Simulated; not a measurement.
Sn₇S₁₆ (charge −3): geometry relaxation (part 2 of 2)

The same run, continued: Sn₇S₁₆ (defect cell, 23 atoms in the cell, total charge −3); DFT PBE+D3(BJ), scalar-relativistic, plane waves, PAW, spin-polarised; cutoff 420 eV, 2×2×2 k-mesh, Gaussian smearing of 0.01 eV, collinear spins. The structure derives from a Materials Project entry. It belongs to a series of runs on one base structure; here: Sn vacancy (site b), charge -3, atoms relaxed at the host's cell, started again with a moment of 3 μB.

Geometry of the input (Å; fractional positions):
```
-3.6685  6.3540  0.0000
-3.6685  -6.3540  0.0000
0.0000  0.0000  11.6527
Sn 0.6752  0.3389  0.5990
Sn 0.1865  0.7713  0.6392
Sn 0.6907  0.8448  0.6360
Sn 0.8305  0.1685  0.1234
Sn 0.3307  0.1672  0.1283
Sn 0.8327  0.6690  0.1254
Sn 0.3307  0.6690  0.1280
S  0.7689  0.1676  0.7535
S  0.2440  0.1296  0.6899
S  0.8393  0.6500  0.7532
S  0.3590  0.6392  0.7611
S  0.1609  0.3292  0.2555
S  0.6671  0.3352  0.2545
S  0.1601  0.8387  0.2567
S  0.6740  0.8410  0.2534
S  0.4988  0.4971  0.9990
S  -0.0030  0.5014  0.9970
S  0.4933  1.0028  0.9975
S  -0.0009  1.0026  0.9952
S  0.5042  -0.0162  0.4933
S  0.0635  0.0750  0.5420
S  0.5457  0.5434  0.4928
S  0.0120  0.5164  0.4878
```

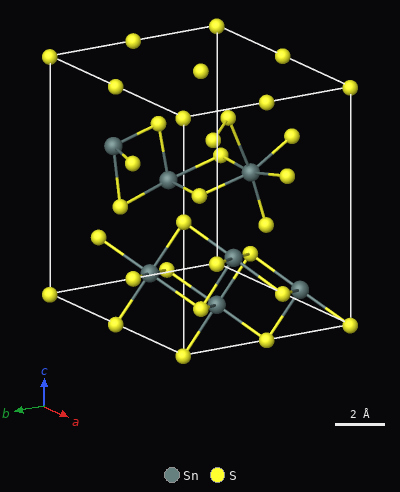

Figure 1. The geometry at step 2 of the log (ball-and-stick view of the cell of the calculation, seen at an oblique angle).

The program's output, continued:
```
--- Forces (eV/Å), atoms counted from 1 ---
  atom   1  Sn    -0.00088304    -0.00338797     0.00439835
  atom   2  Sn     0.00772180     0.00288614     0.00760677
  atom   3  Sn     0.00351711    -0.00322281    -0.00007960
  atom   4  Sn     0.00091256    -0.00070270     0.00025527
  atom   5  Sn    -0.00070849    -0.00110713     0.00016351
  atom   6  Sn     0.00175693    -0.00216213     0.00079406
  atom   7  Sn    -0.00068221     0.00195118     0.00008997
  atom   8  S      0.00111545     0.00414112    -0.00293463
  atom   9  S     -0.00370769    -0.00018919     0.01415634
  atom  10  S     -0.00814041     0.00487409    -0.00339061
  atom  11  S     -0.00401823    -0.00178024    -0.00085955
  atom  12  S      0.00222836     0.00142416     0.00132021
  atom  13  S     -0.00043477     0.00149254    -0.00033630
  atom  14  S     -0.00133597    -0.00123415     0.00249329
  atom  15  S     -0.00328989     0.00151788    -0.00079494
  atom  16  S      0.00036378     0.00125221    -0.00050305
  atom  17  S      0.00256428    -0.00031439    -0.00200436
  atom  18  S     -0.00141966    -0.00042087    -0.00159036
  atom  19  S      0.00018251    -0.00104151    -0.00033904
  atom  20  S      0.00481400     0.00231829     0.00279677
  atom  21  S     -0.00011739    -0.00658774    -0.01465127
  atom  22  S      0.00179858    -0.00223147    -0.00206747
  atom  23  S     -0.00224139     0.00252472    -0.00452480
  max |Σ_I F_I| component: 3.80e-6 eV/Å
--- Charged-cell corrections in eV (Makov–Payne, q = -3.000 e, ε = [18.941, 18.941, 7.136]) ---
  F (periodic)     = -56593.889495  (uncorrected; the corrections below are reported, never added to it)
  E_corr1          = +0.824005  (monopole, q²α_M/2ε̄L, of the cell on which ε is isotropic)
  F Makov-Payne    = -56593.065490  (F + E_corr1; no measured alignment; for a localised charge, not one spread in a band: unchecked)
  no potential alignment in this run, which stands beside a crystal: run the host's input off dft write-host-input, and read the two finished runs by dft place-levels (neither reads a slab, a wire or a sheet, whose cell leaves a vacuum)
--- Band table (eV; the first three rows and the last of 16) ---
  k-point 0 ↑: bands = ["-15.5718", "-15.5612", "-15.5432", "-15.4907", "-15.4850", "-15.4758", "-15.4729", "-15.4652", "-15.4593", "-15.4512", "-15.4402", "-15.4266", "-15.4146", "-15.4055", "-15.3989", "-15.3726", "-15.3696", "-15.3306", "-15.3258", "-15.3204", "-14.9875", "-14.9626", "-14.9135", "-14.8988", "-14.8898", "-14.8732", "-14.8516", "-14.8169", "-14.7953", "-14.7791", "-14.7560", "-14.7445", "-14.7320", "-14.7016", "-14.6701", "-8.2497", "-8.1286", "-6.5755", "-6.5172", "-6.3473", "-6.3279", "-6.3070", "-5.8539", "-5.8044", "-5.7570", "-5.6218", "-5.1932", "-5.0174", "-4.9729", "-4.6270", "-4.0346", "-1.4867", "-1.4590", "-1.4120", "-0.8968", "-0.5386", "-0.0587", "0.7221", "0.8672", "0.8921", "1.0081", "1.7523", "1.8808", "2.2440", "2.5493", "2.9288", "2.9815", "3.0009", "3.0339", "3.0914", "3.1011", "3.1739", "3.7040", "3.8329", "4.1921", "4.3472", "4.3660", "4.4069", "4.7502", "4.7597", "4.7918", "4.8533", "4.8868", "4.9111", "4.9452", "5.1226", "5.1473", "5.2242", "5.2557", "5.3152", "5.4716", "5.7708", "5.7907", "5.9865", "6.1145", "6.3484", "6.5559", "6.6080", "6.6733", "6.8335", "6.8779", "7.4930", "7.7816", "7.9472", "8.7561", "9.0234", "9.2764", "9.7912", "9.9170", "9.9780", "10.2044", "10.6044", "10.6471", "10.6865", "10.8856", "11.1812", "11.3163", "11.3192", "11.4546", "11.4933", "11.5451", "11.5872", "11.6458"]
  k-point 1 ↑: bands = ["-15.5718", "-15.5612", "-15.5432", "-15.4907", "-15.4850", "-15.4758", "-15.4730", "-15.4652", "-15.4593", "-15.4512", "-15.4402", "-15.4266", "-15.4146", "-15.4055", "-15.3989", "-15.3726", "-15.3696", "-15.3306", "-15.3258", "-15.3204", "-14.9875", "-14.9626", "-14.9135", "-14.8988", "-14.8898", "-14.8732", "-14.8516", "-14.8169", "-14.7953", "-14.7791", "-14.7561", "-14.7445", "-14.7320", "-14.7016", "-14.6701", "-8.2286", "-8.1521", "-6.6822", "-6.3745", "-6.3433", "-6.3273", "-6.3053", "-5.8592", "-5.8163", "-5.7536", "-5.6300", "-5.2201", "-5.0162", "-4.9749", "-4.6276", "-4.0354", "-1.4817", "-1.4500", "-1.4106", "-0.8869", "-0.5441", "0.1893", "0.5291", "0.8463", "0.8600", "0.9363", "1.6742", "1.8146", "2.1039", "2.4226", "3.0016", "3.0175", "3.0598", "3.0891", "3.1910", "3.2298", "3.2742", "3.8912", "4.1725", "4.1993", "4.3892", "4.4716", "4.5297", "4.5927", "4.7446", "4.7659", "4.7974", "4.8162", "4.9089", "4.9609", "4.9907", "5.1113", "5.1440", "5.1546", "5.2590", "5.4248", "5.4855", "5.6440", "5.7794", "5.9860", "6.2843", "6.5475", "6.6077", "6.7707", "7.0127", "7.0483", "7.8219", "7.9612", "8.0195", "8.5287", "9.0367", "9.2886", "9.8568", "9.8640", "9.9662", "10.0455", "10.6060", "10.6355", "10.6541", "10.8373", "11.1690", "11.2749", "11.3819", "11.4259", "11.5580", "11.6540", "11.7023", "11.7187"]
  k-point 2 ↑: bands = ["-15.5342", "-15.5318", "-15.5307", "-15.5240", "-15.4845", "-15.4647", "-15.4638", "-15.4623", "-15.4534", "-15.4533", "-15.4425", "-15.4330", "-15.4228", "-15.4133", "-15.4003", "-15.3878", "-15.3843", "-15.3364", "-15.3342", "-15.3270", "-14.9843", "-14.9560", "-14.9156", "-14.9026", "-14.8798", "-14.8770", "-14.8439", "-14.8230", "-14.7940", "-14.7780", "-14.7535", "-14.7487", "-14.7327", "-14.7134", "-14.6710", "-8.1619", "-7.5198", "-7.4776", "-6.4642", "-6.4398", "-6.4232", "-6.0861", "-6.0650", "-6.0131", "-5.7308", "-5.6684", "-5.1958", "-5.0051", "-4.9311", "-4.6973", "-3.9938", "-1.2677", "-1.2108", "-0.4107", "-0.2216", "-0.1975", "0.1907", "0.3310", "1.3782", "1.3819", "1.8783", "1.9691", "1.9762", "2.0514", "2.1344", "2.2512", "2.3331", "2.7163", "2.8014", "2.8714", "3.0415", "3.3484", "3.4551", "3.5509", "3.6713", "3.6936", "3.7465", "3.7663", "3.9549", "4.1505", "4.1762", "4.2453", "4.5833", "4.6888", "4.7874", "4.8217", "4.9947", "5.1084", "5.1482", "5.3836", "5.4281", "5.5948", "5.6628", "5.8766", "5.9914", "6.0319", "6.2236", "6.6095", "7.6886", "7.7235", "7.8192", "7.9247", "8.5083", "8.7279", "8.9394", "9.4569", "10.1096", "10.2203", "10.7012", "10.8482", "10.8601", "11.1864", "11.3436", "11.3822", "11.4852", "11.5196", "11.6144", "11.6490", "11.7387", "11.8573", "12.0578", "12.1211", "12.1635"]
  k-point 7 ↓: bands = ["-15.5471", "-15.5395", "-15.5139", "-15.5091", "-15.4917", "-15.4734", "-15.4662", "-15.4606", "-15.4527", "-15.4447", "-15.4410", "-15.4324", "-15.4238", "-15.4152", "-15.4073", "-15.3868", "-15.3827", "-15.3387", "-15.3344", "-15.3230", "-14.9833", "-14.9610", "-14.9113", "-14.8980", "-14.8881", "-14.8705", "-14.8444", "-14.8163", "-14.7977", "-14.7779", "-14.7534", "-14.7513", "-14.7355", "-14.7135", "-14.6714", "-8.1542", "-7.5302", "-7.4625", "-6.5239", "-6.4464", "-6.4365", "-6.1571", "-5.9858", "-5.9491", "-5.7004", "-5.6701", "-5.2079", "-5.0598", "-4.9328", "-4.6910", "-3.9346", "-1.2769", "-1.2144", "-0.5570", "-0.1864", "-0.1652", "0.0799", "0.4923", "1.3759", "1.4044", "1.7688", "1.9648", "2.0261", "2.1528", "2.2187", "2.3001", "2.4796", "2.6405", "2.8049", "2.9126", "2.9483", "3.2734", "3.3361", "3.4252", "3.4867", "3.6743", "3.7500", "3.7654", "4.0049", "4.0155", "4.2773", "4.3334", "4.4518", "4.6422", "4.8550", "5.1079", "5.1110", "5.1419", "5.2290", "5.3125", "5.4654", "5.5282", "5.6893", "5.7549", "5.9810", "6.1060", "6.2720", "6.6294", "7.6885", "7.7390", "7.8490", "7.8850", "8.4107", "8.6554", "8.8684", "9.3643", "10.2327", "10.2362", "10.7764", "10.8430", "11.0092", "11.0998", "11.2420", "11.4044", "11.5133", "11.5406", "11.5685", "11.6424", "11.7988", "11.9436", "12.0871", "12.0916", "12.1428"]
--- Relaxed structure (2 steps of the walk, 2 accepted, 0 SCFs on fresh bases) ---
  F+E_penalty+E_count = -56593.88949527 eV   max|allowed force component| = 1.465e-2 eV/Å
  atoms:
    - { symbol: Sn, position: [0.6752439690999998, 0.3388669972999999, 0.5989867524999999] }
    - { symbol: Sn, position: [0.1865152351999999, 0.7713210742, 0.6392398146] }
    - { symbol: Sn, position: [0.6907487274999998, 0.8448381739999999, 0.6360129831999999] }
    - { symbol: Sn, position: [0.8305305166, 0.16849055329999996, 0.12343788959999999] }
    - { symbol: Sn, position: [0.3306762214999999, 0.16716235189999995, 0.1283166763] }
    - { symbol: Sn, position: [0.8327001749, 0.6690158907999999, 0.125401182] }
    - { symbol: Sn, position: [0.3306559782, 0.6689644877000002, 0.12801369899999998] }
    - { symbol: S, position: [0.7689352533, 0.167596456, 0.7534739945999999] }
    - { symbol: S, position: [0.24403122379999997, 0.1296243939, 0.6899337625999998] }
    - { symbol: S, position: [0.8393476434, 0.6499502175, 0.7531573967] }
    - { symbol: S, position: [0.3589915331, 0.6391751896, 0.7610676408999999] }
    - { symbol: S, position: [0.16086060640000002, 0.3291752116, 0.2555173226] }
    - { symbol: S, position: [0.6670621223999998, 0.33524472169999986, 0.2545013239999999] }
    - { symbol: S, position: [0.16013617060000007, 0.8387243077, 0.256685773] }
    - { symbol: S, position: [0.6740342159, 0.8409882410999999, 0.25338418179999994] }
    - { symbol: S, position: [0.4987654549, 0.49713789500000005, 0.9990272388999999] }
    - { symbol: S, position: [-0.002956094999999992, 0.5013618687, 0.9970141272999999] }
    - { symbol: S, position: [0.49330921379999987, 1.0028387137, 0.9975084024] }
    - { symbol: S, position: [-0.0009241855999999604, 1.0026140882, 0.9951672485999999] }
    - { symbol: S, position: [0.5042026728, -0.016202865100000075, 0.49330272829999994] }
    - { symbol: S, position: [0.06353623479999998, 0.0749531203, 0.5419544637] }
    - { symbol: S, position: [0.5456578017, 0.5434046695, 0.4928037284] }
    - { symbol: S, position: [0.0120020173, 0.5164001817, 0.4878086831999999] }
--- Löwdin populations: 23 sites ---
  site symbol       q [e]    m [muB]
     0     Sn     13.2683     0.0000
     1     Sn     13.2434     0.0000
     2     Sn     13.2833     0.0000
     3     Sn     13.3213     0.0000
     4     Sn     13.3189     0.0000
     5     Sn     13.3152     0.0000
     6     Sn     13.3749     0.0000
     7      S      6.5286     0.0000
     8      S      6.1365     0.0000
     9      S      6.4677    -0.0000
    10      S      6.5206    -0.0000
    11      S      6.4025    -0.0000
    12      S      6.4040     0.0000
    13      S      6.3847     0.0000
    14      S      6.3892     0.0000
    15      S      6.4073    -0.0000
    16      S      6.3838     0.0000
    17      S      6.3912    -0.0000
    18      S      6.4277    -0.0000
    19      S      6.4775    -0.0000
    20      S      6.2514    -0.0000
    21      S      6.5136     0.0000
    22      S      6.4840     0.0000
  spilling = 0.006621 (of n_electrons = 197.000000)
```

File populations.tsv:
```
# site	symbol	l	j	q_up	q_dn
# orbitals = lowdin
# n_electrons = 197.000000
# spilling = 0.006621
0	Sn	0_5S	-	0.630206	0.630206
0	Sn	1_5P	-	1.005920	1.005919
0	Sn	2_4D	-	4.998008	4.998008
1	Sn	0_5S	-	0.624684	0.624684
1	Sn	1_5P	-	0.999454	0.999453
1	Sn	2_4D	-	4.997548	4.997548
2	Sn	0_5S	-	0.636517	0.636517
2	Sn	1_5P	-	1.006415	1.006414
2	Sn	2_4D	-	4.998721	4.998721
3	Sn	0_5S	-	0.659058	0.659058
3	Sn	1_5P	-	1.002522	1.002521
3	Sn	2_4D	-	4.999090	4.999090
4	Sn	0_5S	-	0.653668	0.653668
4	Sn	1_5P	-	1.006704	1.006704
4	Sn	2_4D	-	4.999063	4.999063
5	Sn	0_5S	-	0.657260	0.657260
5	Sn	1_5P	-	1.001246	1.001246
5	Sn	2_4D	-	4.999082	4.999082
6	Sn	0_5S	-	0.703891	0.703891
6	Sn	1_5P	-	0.984395	0.984395
6	Sn	2_4D	-	4.999152	4.999152
7	S	0_3S	-	0.907007	0.907007
7	S	1_3P	-	2.357306	2.357306
8	S	0_3S	-	0.901366	0.901365
8	S	1_3P	-	2.166894	2.166893
9	S	0_3S	-	0.899453	0.899453
9	S	1_3P	-	2.334416	2.334417
10	S	0_3S	-	0.905484	0.905484
10	S	1_3P	-	2.354817	2.354818
11	S	0_3S	-	0.899336	0.899336
11	S	1_3P	-	2.301903	2.301903
12	S	0_3S	-	0.898322	0.898322
12	S	1_3P	-	2.303689	2.303689
13	S	0_3S	-	0.899897	0.899897
13	S	1_3P	-	2.292451	2.292451
14	S	0_3S	-	0.898688	0.898688
14	S	1_3P	-	2.295918	2.295918
15	S	0_3S	-	0.898557	0.898557
15	S	1_3P	-	2.305071	2.305071
16	S	0_3S	-	0.899246	0.899246
16	S	1_3P	-	2.292670	2.292670
17	S	0_3S	-	0.900522	0.900522
17	S	1_3P	-	2.295095	2.295095
18	S	0_3S	-	0.899838	0.899838
18	S	1_3P	-	2.314024	2.314024
19	S	0_3S	-	0.901986	0.901986
19	S	1_3P	-	2.336785	2.336787
20	S	0_3S	-	0.912169	0.912169
20	S	1_3P	-	2.213506	2.213507
21	S	0_3S	-	0.906491	0.906491
21	S	1_3P	-	2.350295	2.350295
22	S	0_3S	-	0.900606	0.900606
22	S	1_3P	-	2.341375	2.341375
```

Trajectory as extended XYZ (Å, eV, eV/Å), 2 frames, from step=1 to step=2:
```
23
Lattice="-3.6685 6.3540 0.0000 -3.6685 -6.3540 0.0000 0.0000 0.0000 11.6527" Properties=species:S:1:pos:R:3:forces:R:3 step=1 energy=-56593.88950
Sn   -3.7203    2.1374    6.9798   -0.0009  -0.0034   0.0044
Sn   -3.5138   -3.7159    7.4489    0.0077   0.0029   0.0076
Sn   -5.6333   -0.9791    7.4113    0.0035  -0.0032  -0.0001
Sn   -3.6649    4.2066    1.4384    0.0009  -0.0007   0.0003
Sn   -1.8263    1.0390    1.4952   -0.0007  -0.0011   0.0002
Sn   -5.5091    1.0401    1.4613    0.0018  -0.0022   0.0008
Sn   -3.6671   -2.1496    1.4917   -0.0007   0.0020   0.0001
S    -3.4357    3.8209    8.7800    0.0011   0.0041  -0.0029
S    -1.3708    0.7269    8.0396   -0.0037  -0.0002   0.0142
S    -5.4635    1.2034    8.7763   -0.0081   0.0049  -0.0034
S    -3.6618   -1.7803    8.8685   -0.0040  -0.0018  -0.0009
S    -1.7977   -1.0695    2.9775    0.0022   0.0014   0.0013
S    -3.6770    2.1084    2.9656   -0.0004   0.0015  -0.0003
S    -3.6643   -4.3118    2.9911   -0.0013  -0.0012   0.0025
S    -5.5579   -1.0608    2.9526   -0.0033   0.0015  -0.0008
S    -3.6535    0.0103   11.6413    0.0004   0.0013  -0.0005
S    -1.8284   -3.2045   11.6179    0.0026  -0.0003  -0.0020
S    -5.4886   -3.2376   11.6236   -0.0014  -0.0004  -0.0016
S    -3.6747   -6.3765   11.5964    0.0002  -0.0010  -0.0003
S    -1.7902    3.3067    5.7483    0.0048   0.0023   0.0028
S    -0.5080   -0.0725    6.3152   -0.0001  -0.0066  -0.0147
S    -3.9952    0.0143    5.7425    0.0018  -0.0022  -0.0021
S    -1.9384   -3.2050    5.6843   -0.0022   0.0025  -0.0045
23
Lattice="-3.6685 6.3540 0.0000 -3.6685 -6.3540 0.0000 0.0000 0.0000 11.6527" Properties=species:S:1:pos:R:3:forces:R:3 step=2 energy=-56593.88950
Sn   -3.7203    2.1374    6.9798   -0.0009  -0.0034   0.0044
Sn   -3.5138   -3.7159    7.4489    0.0077   0.0029   0.0076
Sn   -5.6333   -0.9791    7.4113    0.0035  -0.0032  -0.0001
Sn   -3.6649    4.2066    1.4384    0.0009  -0.0007   0.0003
Sn   -1.8263    1.0390    1.4952   -0.0007  -0.0011   0.0002
Sn   -5.5091    1.0401    1.4613    0.0018  -0.0022   0.0008
Sn   -3.6671   -2.1496    1.4917   -0.0007   0.0020   0.0001
S    -3.4357    3.8209    8.7800    0.0011   0.0041  -0.0029
S    -1.3708    0.7269    8.0396   -0.0037  -0.0002   0.0142
S    -5.4635    1.2034    8.7763   -0.0081   0.0049  -0.0034
S    -3.6618   -1.7803    8.8685   -0.0040  -0.0018  -0.0009
S    -1.7977   -1.0695    2.9775    0.0022   0.0014   0.0013
S    -3.6770    2.1084    2.9656   -0.0004   0.0015  -0.0003
S    -3.6643   -4.3118    2.9911   -0.0013  -0.0012   0.0025
S    -5.5579   -1.0608    2.9526   -0.0033   0.0015  -0.0008
S    -3.6535    0.0103   11.6413    0.0004   0.0013  -0.0005
S    -1.8284   -3.2045   11.6179    0.0026  -0.0003  -0.0020
S    -5.4886   -3.2376   11.6236   -0.0014  -0.0004  -0.0016
S    -3.6747   -6.3765   11.5964    0.0002  -0.0010  -0.0003
S    -1.7902    3.3067    5.7483    0.0048   0.0023   0.0028
S    -0.5080   -0.0725    6.3152   -0.0001  -0.0066  -0.0147
S    -3.9952    0.0143    5.7425    0.0018  -0.0022  -0.0021
S    -1.9384   -3.2050    5.6843   -0.0022   0.0025  -0.0045
```

Key numbers:

| quantity | value |
| --- | --- |
| outcome | converged |
| electrons treated | 197 |
| free energy | −56593.8895 eV |
| Fermi energy | 6.945 eV |
| gap on the k-point mesh | 0.13 eV |
| net moment of the cell | 0.00 μB |
| integrated absolute moment | 0.00 μB |
| final volume | 543.24 Å³ |
| largest force (length of the vector) at the end | 0.016 eV/Å |
| hardware | 4 threads of Arm Neoverse V2, 24 GiB of memory available, shared host |
| wall time | 56 s (CPU time 3.7 min) |
| peak memory | 2.1 GiB |

Remarks:

Warnings of the run: starting moments were lost or changed. The cell is charged and computed with a neutralising background, so its energy and pressure depend on the cell and aren't those of a real crystal. The mesh needn't hold the band edges, so the true gap of this method can differ. The k-point mesh may be coarse for a cell of this size, so the results may not be converged.
